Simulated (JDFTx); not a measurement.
**Geometry relaxation of SrC2 (part 3 of 3)**

SrC2 (3 atoms in the cell); Kohn-Sham DFT of a periodic cell, r2SCAN, SG15-PBE-1.2, no spin polarisation (JDFTx 1.7.0 (patched build)); cutoff 1360.57 eV, 4×4×4 k-mesh, fermi-dirac of 0.05 eV. The structure derives from an entry of the Crystallography Open Database.

Geometry of the input (Å; fractional positions):
```
-2.0572  2.0572  3.3830
2.0572  -2.0572  3.3830
2.0572  2.0572  -3.3830
Sr 0.0000  0.0000  0.0000
C  0.5880  0.5880  -0.0000
C  0.4120  0.4120  -0.0000
```

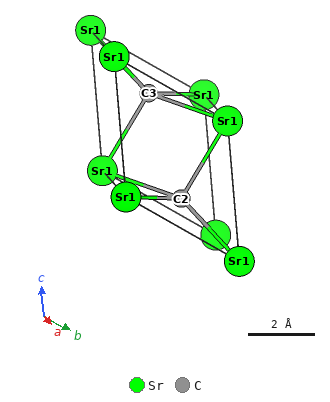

Figure 1. The geometry at step 5 of the log (ball-and-stick view of the reduced cell, seen slightly off an axis; atoms are numbered from 1 in the order of the input).

**The program's output, continued**
```
# Forces in Cartesian coordinates:
force Sr   0.000000000000000   0.000000000000000   0.000000000000000 1
force C  -0.000000000000001  -0.000000000000000  -0.001149241901815 1
force C  -0.000000000000000   0.000000000000000   0.001149241901815 1

# Energy components:
   Eewald =      -32.3979167573309184
       EH =        8.3718556399849202
     Eloc =      -29.3999457369534838
      Enl =        1.9885675089714494
      Exc =       -7.8066065726628757
       KE =       16.6885641038669235
-------------------------------------
     Etot =      -42.5554818141239792
       TS =        0.0000000000055392
-------------------------------------
        F =      -42.5554818141295215

LatticeMinimize: Iter:   7  F: -42.555481814129521  |grad|_K:  1.712e-03  alpha:  1.000e+00  linmin:  1.676e-01
LatticeMinimize: 	Bad step direction: g.d > 0.
LatticeMinimize: 	Undoing step.

-------- Electronic minimization -----------
Will mix electronic and kinetic density at each iteration.
	FillingsUpdate:  mu: +0.200399422  nElectrons: 18.000000
	FillingsUpdate:  mu: +0.200398901  nElectrons: 18.000000
SCF: Cycle:  0   F: -42.555481814141530   dF: -1.198e-11   |Residual|: 4.694e-07   |deigs|: 2.914e-07
	FillingsUpdate:  mu: +0.200398916  nElectrons: 18.000000
SCF: Cycle:  1   F: -42.555481814218140   dF: -7.661e-11   |Residual|: 4.048e-06   |deigs|: 8.199e-07
SCF: Converged (|Delta E|<1.000000e-09 for 2 iters).

Setting wave functions to eigenvectors of Hamiltonian
LatticeMinimize: 	Step failed: resetting history.
# Lattice vectors:
R =
[     -3.87045      3.87045      3.87045  ]
[      3.87045     -3.87045      3.87045  ]
[      6.42466      6.42466     -6.42466  ]
unit cell volume = 384.975

# Strain tensor in Cartesian coordinates:
[   -0.0043734            0            0  ]
[            0   -0.0043734            0  ]
[            0            0    0.0049616  ]

# Stress tensor in Cartesian coordinates [Eh/a0^3]:
[ -2.26981e-06            0            0  ]
[            0 -2.26981e-06            0  ]
[            0            0  9.68227e-06  ]

# Ionic positions in cartesian coordinates:
ion Sr   0.000000000000000   0.000000000000000  -0.000000000000000 1
ion C   0.000000000000000  -0.000000000000000   7.607988626223808 1
ion C   0.000000000000000  -0.000000000000000   5.241336780116655 1

# Forces in Cartesian coordinates:
force Sr   0.000000000000000   0.000000000000000  -0.000000000000000 1
force C  -0.000000000000000  -0.000000000000000  -0.001149799283555 1
force C  -0.000000000000000   0.000000000000000   0.001149799283554 1

# Energy components:
   Eewald =      -32.3979167573309184
       EH =        8.3718607493829484
     Eloc =      -29.3999591806808702
      Enl =        1.9885673620236506
      Exc =       -7.8066082158116457
       KE =       16.6885742282042244
-------------------------------------
     Etot =      -42.5554818142126052
       TS =        0.0000000000055383
-------------------------------------
        F =      -42.5554818142181404

LatticeMinimize: Iter:   8  F: -42.555481814218140  |grad|_K:  1.713e-03

-------- Electronic minimization -----------
Will mix electronic and kinetic density at each iteration.
	FillingsUpdate:  mu: +0.200398916  nElectrons: 18.000000
	FillingsUpdate:  mu: +0.200318491  nElectrons: 18.000000
SCF: Cycle:  0   F: -42.555477435575035   dF: -2.063e-05   |Residual|: 5.443e-03   |deigs|: 2.207e-06
	FillingsUpdate:  mu: +0.200446560  nElectrons: 18.000000
SCF: Cycle:  1   F: -42.555481323858658   dF: -3.888e-06   |Residual|: 2.654e-03   |deigs|: 2.334e-04
	FillingsUpdate:  mu: +0.200509930  nElectrons: 18.000000
[... 5 further cycles ...]
SCF: Cycle:  7   F: -42.555482308549294   dF: -4.869e-10   |Residual|: 6.385e-06   |deigs|: 1.292e-06
	FillingsUpdate:  mu: +0.200460029  nElectrons: 18.000000
SCF: Cycle:  8   F: -42.555482308741126   dF: -1.918e-10   |Residual|: 1.002e-05   |deigs|: 5.580e-07
SCF: Converged (|Delta E|<1.000000e-09 for 2 iters).

Setting wave functions to eigenvectors of Hamiltonian
# Lattice vectors:
R =
[     -3.87051      3.87051      3.87051  ]
[      3.87051     -3.87051      3.87051  ]
[      6.42421      6.42421     -6.42421  ]
unit cell volume = 384.961

# Strain tensor in Cartesian coordinates:
[    -0.004357            0            0  ]
[            0    -0.004357            0  ]
[            0            0   0.00489099  ]

# Stress tensor in Cartesian coordinates [Eh/a0^3]:
[ -1.94354e-06            0            0  ]
[            0 -1.94354e-06            0  ]
[            0            0 -1.82926e-06  ]

# Ionic positions in cartesian coordinates:
ion Sr   0.000000000000000   0.000000000000000  -0.000000000000000 1
ion C  -0.000000000000000   0.000000000000000   7.606304401369651 1
ion C   0.000000000000000  -0.000000000000000   5.242118263606316 1

# Forces in Cartesian coordinates:
force Sr   0.000000000000000   0.000000000000000   0.000000000000000 1
force C   0.000000000000000   0.000000000000000   0.000840705217930 1
force C   0.000000000000000  -0.000000000000000  -0.000840705217930 1

# Energy components:
   Eewald =      -32.3928086415575578
       EH =        8.3762249135139530
     Eloc =      -29.4121701681568872
      Enl =        1.9880217447682920
      Exc =       -7.8075234327751257
       KE =       16.6927732754714846
-------------------------------------
     Etot =      -42.5554823087358471
       TS =        0.0000000000052770
-------------------------------------
        F =      -42.5554823087411265

LatticeMinimize: Iter:   9  F: -42.555482308741126  |grad|_K:  1.202e-03  alpha:  1.000e+00  linmin:  6.912e-01

-------- Electronic minimization -----------
Will mix electronic and kinetic density at each iteration.
	FillingsUpdate:  mu: +0.200460029  nElectrons: 18.000000
	FillingsUpdate:  mu: +0.200485496  nElectrons: 18.000000
SCF: Cycle:  0   F: -42.555481840366205   dF: -3.115e-06   |Residual|: 1.825e-03   |deigs|: 3.120e-07
	FillingsUpdate:  mu: +0.200438427  nElectrons: 18.000000
SCF: Cycle:  1   F: -42.555482555863314   dF: -7.155e-07   |Residual|: 1.079e-03   |deigs|: 8.659e-05
	FillingsUpdate:  mu: +0.200416495  nElectrons: 18.000000
[... 3 further cycles ...]
SCF: Cycle:  5   F: -42.555482726710160   dF: -8.751e-10   |Residual|: 1.583e-05   |deigs|: 2.866e-06
	FillingsUpdate:  mu: +0.200434166  nElectrons: 18.000000
SCF: Cycle:  6   F: -42.555482726988245   dF: -2.781e-10   |Residual|: 4.286e-06   |deigs|: 9.831e-07
SCF: Converged (|Delta E|<1.000000e-09 for 2 iters).

Setting wave functions to eigenvectors of Hamiltonian
# Lattice vectors:
R =
[     -3.87052      3.87052      3.87052  ]
[      3.87052     -3.87052      3.87052  ]
[       6.4243       6.4243      -6.4243  ]
unit cell volume = 384.969

# Strain tensor in Cartesian coordinates:
[  -0.00435423            0            0  ]
[            0  -0.00435423            0  ]
[            0            0   0.00490538  ]

# Stress tensor in Cartesian coordinates [Eh/a0^3]:
[   -2.047e-06            0            0  ]
[            0   -2.047e-06            0  ]
[            0            0  2.52184e-06  ]

# Ionic positions in cartesian coordinates:
ion Sr   0.000000000000000   0.000000000000000  -0.000000000000000 1
ion C   0.000000000000000  -0.000000000000000   7.606870019435861 1
ion C   0.000000000000000  -0.000000000000000   5.241736588370990 1

# Forces in Cartesian coordinates:
force Sr  -0.000000000000000  -0.000000000000000   0.000000000000000 1
force C   0.000000000000000   0.000000000000000   0.000068464002179 1
force C  -0.000000000000000  -0.000000000000000  -0.000068464002179 1

# Energy components:
   Eewald =      -32.3947260511936577
       EH =        8.3745620704825576
     Eloc =      -29.4075298837195973
      Enl =        1.9882229682172896
      Exc =       -7.8071690219167049
       KE =       16.6911571911472407
-------------------------------------
     Etot =      -42.5554827269828735
       TS =        0.0000000000053738
-------------------------------------
        F =      -42.5554827269882452

LatticeMinimize: Iter:  10  F: -42.555482726988245  |grad|_K:  2.248e-04  alpha:  1.000e+00  linmin: -5.541e-02
LatticeMinimize: Converged (|Delta F|<1.000000e-06 for 2 iters).

Dumping 'run.eigStats' ...
	eMin: -1.103153 at state 0 ( [ +0.000000 +0.000000 +0.000000 ] spin 0 )
	HOMO: +0.162583 at state 12 ( [ +0.500000 +0.500000 +0.500000 ] spin 0 )
	mu  : +0.200434
	LUMO: +0.238424 at state 2 ( [ +0.000000 +0.000000 +0.500000 ] spin 0 )
	eMax: +0.543158 at state 0 ( [ +0.000000 +0.000000 +0.000000 ] spin 0 )
	HOMO-LUMO gap: +0.075841
	Optical gap  : +0.104365 at state 2 ( [ +0.000000 +0.000000 +0.500000 ] spin 0 )
Done!
```

**Trajectory as extended XYZ (Å, eV, eV/Å), 11 frames, from step=0 to step=10**
```
3
Lattice="-2.0571 2.0571 3.3830 2.0571 -2.0571 3.3830 2.0571 2.0571 -3.3830" Properties=species:S:1:pos:R:3:forces:R:3 step=0 energy=-1157.82946
Sr    0.0000    0.0000    0.0000    0.0000   0.0000   0.0000
C     0.0000    0.0000    3.9784    0.0000   0.0000   5.7251
C     0.0000    0.0000    2.7876    0.0000   0.0000  -5.7251
3
Lattice="-2.0568 2.0568 3.3967 2.0568 -2.0568 3.3967 2.0568 2.0568 -3.3967" Properties=species:S:1:pos:R:3:forces:R:3 step=1 energy=-1157.90292
Sr    0.0000    0.0000    0.0000    0.0000   0.0000   0.0000
C     0.0000    0.0000    4.0477    0.0000   0.0000  -3.4261
C     0.0000    0.0000    2.7458    0.0000   0.0000   3.4261
3
Lattice="-2.0568 2.0568 3.3917 2.0568 -2.0568 3.3917 2.0568 2.0568 -3.3917" Properties=species:S:1:pos:R:3:forces:R:3 step=2 energy=-1157.98892
Sr    0.0000    0.0000    0.0000    0.0000   0.0000   0.0000
C     0.0000    0.0000    4.0227    0.0000   0.0000  -0.7984
C     0.0000    0.0000    2.7607    0.0000   0.0000   0.7984
3
Lattice="-2.0567 2.0567 3.3904 2.0567 -2.0567 3.3904 2.0567 2.0567 -3.3904" Properties=species:S:1:pos:R:3:forces:R:3 step=3 energy=-1157.99305
Sr    0.0000    0.0000    0.0000    0.0000   0.0000   0.0000
C     0.0000    0.0000    4.0157    0.0000   0.0000   0.0862
C     0.0000    0.0000    2.7652    0.0000   0.0000  -0.0862
3
Lattice="-2.0566 2.0566 3.3907 2.0566 -2.0566 3.3907 2.0566 2.0566 -3.3907" Properties=species:S:1:pos:R:3:forces:R:3 step=4 energy=-1157.99312
Sr    0.0000    0.0000    0.0000    0.0000   0.0000   0.0000
C     0.0000    0.0000    4.0165    0.0000   0.0000  -0.0039
C     0.0000    0.0000    2.7649    0.0000   0.0000   0.0039
3
Lattice="-2.0558 2.0558 3.3916 2.0558 -2.0558 3.3916 2.0558 2.0558 -3.3916" Properties=species:S:1:pos:R:3:forces:R:3 step=5 energy=-1157.99324
Sr    0.0000    0.0000    0.0000    0.0000   0.0000   0.0000
C     0.0000    0.0000    4.0174    0.0000   0.0000  -0.0067
C     0.0000    0.0000    2.7657    0.0000   0.0000   0.0067
3
Lattice="-2.0519 2.0519 3.3959 2.0519 -2.0519 3.3959 2.0519 2.0519 -3.3959" Properties=species:S:1:pos:R:3:forces:R:3 step=6 energy=-1157.99355
Sr    0.0000    0.0000    0.0000    0.0000   0.0000   0.0000
C     0.0000    0.0000    4.0224    0.0000   0.0000  -0.1156
C     0.0000    0.0000    2.7693    0.0000   0.0000   0.1156
3
Lattice="-2.0482 2.0482 3.3998 2.0482 -2.0482 3.3998 2.0482 2.0482 -3.3998" Properties=species:S:1:pos:R:3:forces:R:3 step=7 energy=-1157.99365
Sr    0.0000    0.0000    0.0000    0.0000   0.0000   0.0000
C     0.0000    0.0000    4.0260    0.0000   0.0000  -0.0591
C     0.0000    0.0000    2.7736    0.0000   0.0000   0.0591
3
Lattice="-2.0482 2.0482 3.3998 2.0482 -2.0482 3.3998 2.0482 2.0482 -3.3998" Properties=species:S:1:pos:R:3:forces:R:3 step=8 energy=-1157.99365
Sr    0.0000    0.0000    0.0000    0.0000   0.0000   0.0000
C     0.0000    0.0000    4.0260    0.0000   0.0000  -0.0591
C     0.0000    0.0000    2.7736    0.0000   0.0000   0.0591
3
Lattice="-2.0482 2.0482 3.3995 2.0482 -2.0482 3.3995 2.0482 2.0482 -3.3995" Properties=species:S:1:pos:R:3:forces:R:3 step=9 energy=-1157.99367
Sr    0.0000    0.0000    0.0000    0.0000   0.0000   0.0000
C     0.0000    0.0000    4.0251    0.0000   0.0000   0.0432
C     0.0000    0.0000    2.7740    0.0000   0.0000  -0.0432
3
Lattice="-2.0482 2.0482 3.3996 2.0482 -2.0482 3.3996 2.0482 2.0482 -3.3996" Properties=species:S:1:pos:R:3:forces:R:3 step=10 energy=-1157.99368
Sr    0.0000    0.0000    0.0000    0.0000   0.0000   0.0000
C     0.0000    0.0000    4.0254    0.0000   0.0000   0.0035
C     0.0000    0.0000    2.7738    0.0000   0.0000  -0.0035
```

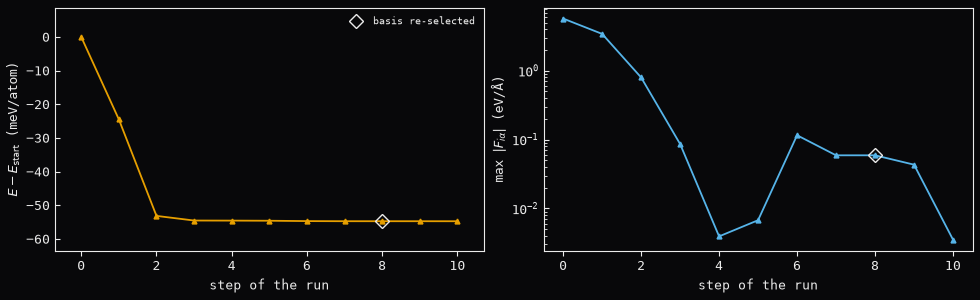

Figure 2. Progress of the relaxation, step by step (steps are counted from 0).

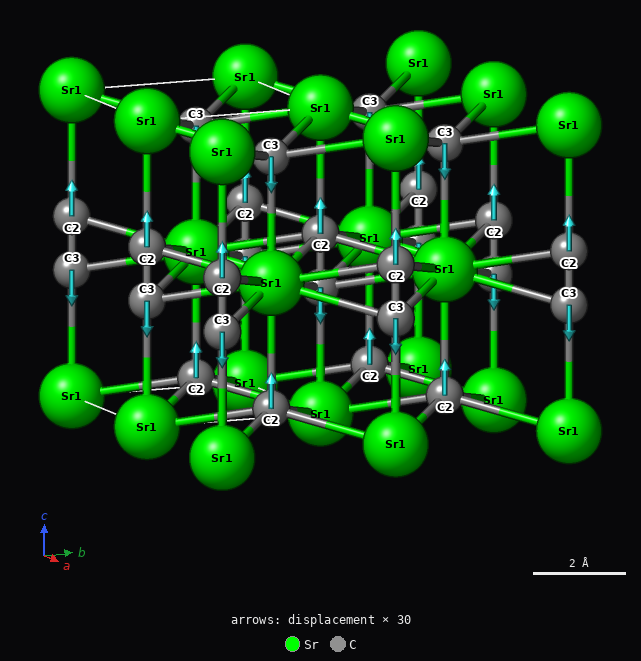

Figure 3. The starting structure with the displacements (without the part carried along by the change of the cell) as teal arrows, magnified 30 times (ball-and-stick view of the cell 2 times as large as that of the calculation, set on its symmetry axes, repeated 2 × 2 × 1, seen slightly off an axis). The energy falls by 54.7 meV per atom in 9 geometry steps. Largest force component: 5.7 eV/Å at the start, 0.0035 eV/Å at the end. The largest moves relative to the cell, 0.027 Å, are those of C2 and C3. Sr stays in place. Cell: a = b 4.114 → 4.096 Å (−0.4 %), c 6.766 → 6.799 Å (+0.5 %). Volume −0.4 %. Among the contacts that change: C2–C3 1.191 → 1.252 Å, Sr1–C2 2.788 → 2.774 Å. The space group stays I4/mmm (No. 139). (Atoms are counted from 1 in the order of the input.)

Launch command: `jdftx -c 2 -i SrC2.in -o SrC2.out`.
